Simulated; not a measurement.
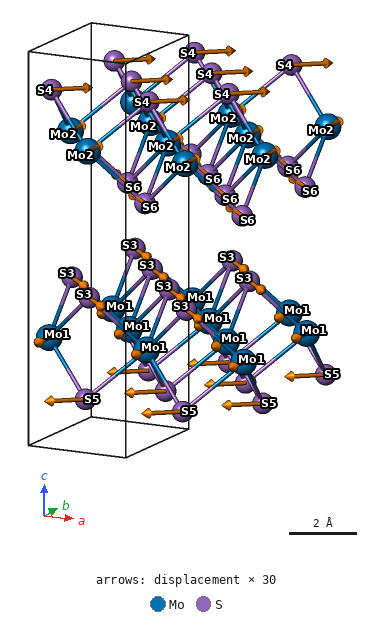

This is a relaxation of a crystal of MoS$_{2}$ (set up in C2/c). The starting structure is drawn; orange arrows show the displacements, magnified 30 times.

A ball-and-stick model of the conventional cell (2 times the calculation's cell), repeated 2 × 2 × 1 with one cell outlined, seen slightly off an axis. Lengths and directions refer to the drawn axes.

Case: shear of c along a, cell held, atoms relaxed: +6.0 %.

All numbers below come from an electronic-structure code, DFT PBE+D3(BJ), scalar-relativistic, plane waves, PAW.

Input file:
```yaml
crystal:
  lattice:
    - [3.1492399692, 0.0, 0.0]
    - [-1.5746199846, 2.7273218159, 0.0]
    - [0.7255486066, 0.0, 12.0924767773]
  atoms:
    - { symbol: Mo, position: [0.6699870799, 0.3399741599, 0.25] }
    - { symbol: Mo, position: [0.3300129201, 0.6600258401, 0.75] }
    - { symbol: S, position: [0.3177740758, 0.6733887116, 0.3794453674] }
    - { symbol: S, position: [0.6443853642, 0.3266112884, 0.8794453674] }
    - { symbol: S, position: [0.3556146358, 0.6733887116, 0.1205546326] }
    - { symbol: S, position: [0.6822259242, 0.3266112884, 0.6205546326] }
basis:
  ecutwfc: 420
kpoints:
  mp_grid: { grid: [12, 12, 4] }
hamiltonian:
  xc: pbe
  dispersion: d3bj
scf:
  occupations: { method: gaussian, width: 0.02 }
output:
  forces: true
  stress: true
  eigenvalues: true
relax:
  adjacent_minimum: "off"
  f_tol: 0.008
  max_steps: 40
```

Command:
```bash
dft run input.yaml --threads 1 --pin off --max-ram 2560MiB --backend cpu --events-out ev --progress --plain --runs-dir out
```

Question: What happened in the run?

Answer: The largest moves, 0.050 Å, are those of S3, S4, S5 and S6. S4 goes along [3 2 0]. Largest moves by element: S 0.050 Å, Mo 0.040 Å. The cell doesn't change. Among the contacts that change: Mo1–S3 2.422 → 2.402 Å, Mo1–S3 (another image) 2.377 → 2.396 Å. The space group stays C2/c (No. 15). Over 2 accepted moves (3 points after the start) the energy falls by 17.6 meV per cell of the calculation. The largest force component goes from 0.28 to 0.0038 eV/Å. The line search rejected the trial step at point 2 of the run, counted from 0.

Cost: a run of the PBE+D3(BJ) relaxation behind this (6 atoms in its input) took 2.2 min of wall time on one thread of Intel Xeon Platinum 8488C (Sapphire Rapids), with a peak memory of 0.92 GiB. The host was shared with other jobs. The program was a development build.
